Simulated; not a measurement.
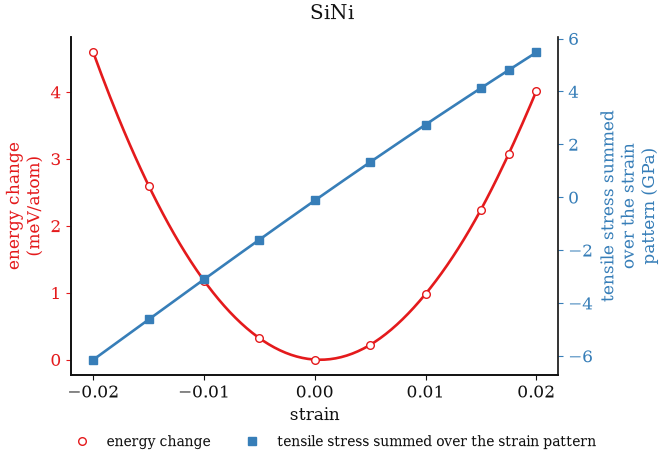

Caption: Energy change and tensile stress summed over the strain pattern against strain for SiNi, space group Pnma (No. 62).

The energy change is 4.59 meV/atom at strain −0.0200 and 4.01 meV/atom at 0.0200; the lowest computed point is at strain 0.0000 (0.00 meV/atom). The tensile stress summed over the strain pattern rises from −6.1 GPa at strain −0.0200 to 5.5 GPa at 0.0200, and changes sign near 0.0004. The slope of stress against strain at the start, which at zero pressure is the clamped-ion constant C22, is 293 GPa. The tensile stress at start is −0.122 GPa.

Computed with an electronic-structure code: homogeneous strain of a crystal along one Voigt pattern with engineering shear, fractional coordinates fixed, by plane-wave density functional theory with PAW datasets, free energies less that of the undisturbed cell; scalar-relativistic. Level: PBEsol, no spin polarisation.

- wave cutoff: 420 eV
- k mesh: 8×12×8
- occupations: Gaussian
- smearing width: 0.15 eV
- k shift: (0, 0, 0) (mesh steps)
- start: relaxed
- strain pattern: (0, 1, 0, 0, 0, 0) (xx yy zz yz xz xy with engineering shear)

The given structure:
```
CELL_PARAMETERS angstrom
5.08783 0.00000 0.00000
0.00000 3.35777 0.00000
0.00000 0.00000 5.52783
ATOMIC_POSITIONS crystal
Si 0.32143 0.75000 0.08656
Si 0.17857 0.25000 0.58656
Si 0.82143 0.75000 0.41344
Si 0.67857 0.25000 0.91344
Ni 0.00930 0.25000 0.18739
Ni 0.49070 0.75000 0.68739
Ni 0.50930 0.25000 0.31261
Ni 0.99070 0.75000 0.81261
```

Limits of the calculation: no spin polarisation, a magnetic state may lie lower.

Run times: 10 of the runs behind this (PBEsol single point; inputs of 8 atoms) took 26 to 44 s of wall time each (median 28 s), on 2 threads of Intel Xeon Platinum 8259CL (Skylake/Cascade Lake). Launch command: `dft run input.yaml --threads 2 --pin off --max-ram 5120MiB --backend cpu --events-out ev --progress --plain --runs-dir out`. The hosts were shared, so the times are rough. The program was a development build.
